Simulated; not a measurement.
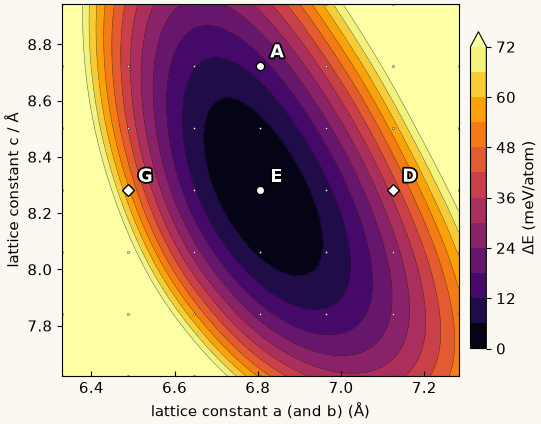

Ag₃SI (R3, No. 146; 5 atoms in the cell). The energy is mapped over the lattice constants a and c of the conventional cell. First axis: lattice constant a (and b). Second axis: lattice constant c. Nothing is relaxed (fractional coordinates fixed). Grid: 7 × 7 points. Points are written as (first, second). All energies are given in meV/atom relative to the lowest grid point. Method: DFT PBEsol, scalar-relativistic, plane waves, PAW. Settings: cutoff 420 eV, k-mesh 9×9×9, gaussian smearing 0.05 eV, no spin polarisation.

Drawn: filled contours, dots at the grid points, one colour for all values above the top of the scale, lettered points. Between grid points the surface is interpolated.

### Is A the lowest point of the computed grid?

No. A lies 16 meV/atom above the lowest grid point, which is at (6.806 Å, 8.282 Å).

### What kind of point is each of D, E, G: minimum, saddle, maximum or slope?

D: on a slope; E: minimum; G: on a slope. (In these two coordinates alone; a stationary point may lie a little off the grid point.)

Time and hardware: the run behind this (5 atoms in its input) took 14 min (wall time) on one thread of AMD EPYC 9R45 (Zen 5). Command: `dft run input.yaml --threads 1 --pin off --max-ram 2048MiB --backend cpu --events-out ev --progress --plain --runs-dir out`. The host was shared, so the time is rough. The program was a development build.
